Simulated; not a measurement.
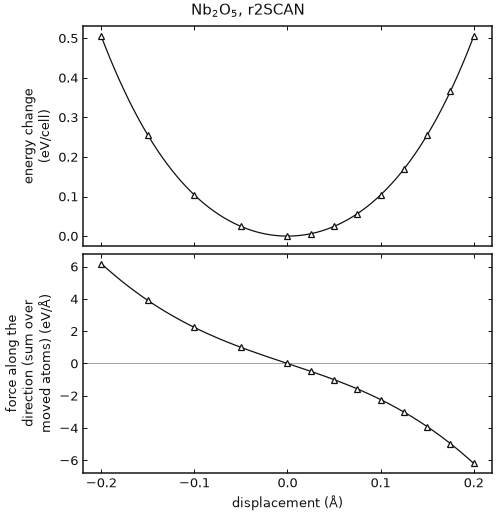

Plotted: energy change and force along the direction (sum over moved atoms) against displacement for Nb₂O₅, space group C2/m (No. 12).

The given structure:
```xyz
7
Lattice="6.4475 -1.9119 0.0077 6.4475 1.9119 0.0077 -0.0536 0.0000 3.9824" Properties=species:S:1:pos:R:3 pbc="T T T"
Nb   10.9577    0.0000    3.7306
Nb    1.8837    0.0000    0.2671
O    10.9502    0.0000    1.9563
O     1.8912    0.0000    2.0415
O     0.0000    0.0000    0.0000
O     8.8301    0.0000    0.0263
O     4.0112    0.0000    3.9714
```

Calculation: all atoms of one element of a crystal moved along a line, all else fixed, by plane-wave density functional theory with PAW datasets, free energies less that of the undisturbed cell; scalar-relativistic. Level: r2SCAN, no spin polarisation.

```csv
setting,value
wave cutoff,500 eV
k mesh,6×6×6
occupations,Gaussian
smearing width,0.05 eV
k shift,"(0, 0, 0) (mesh steps)"
start,relaxed
moved element,Nb
direction,"(1, 0, 0) (Cartesian unit vector)"
```

The points at displacement −0.15, −0.05, 0.1 and 0.2 follow from computed ones by symmetry.

### Does the undistorted structure sit at the bottom of the curve?

Yes: the energy rises on both sides of the starting structure, which is therefore a minimum along this path.

### What does the force along the direction (sum over moved atoms) do across the range?

It falls from 6.2 eV/Å at displacement −0.200 Å to −6.2 eV/Å at 0.200 Å, and changes sign near 0.000 Å.

### What does the calculation give for the harmonic force constant k (E = k x²/2 near the start)?

19.2 eV/Å².

Time and hardware: 9 of the runs behind this (r2SCAN single point; inputs of 7 atoms) took 17 to 25 s of wall time each (median 23 s), on 2 threads of Intel Xeon Platinum 8259CL (Skylake/Cascade Lake). Launch command: `dft run input.yaml --threads 2 --pin off --max-ram 5120MiB --backend cpu --events-out ev --progress --plain --runs-dir out`. The hosts were shared with other jobs. The program was a development build.
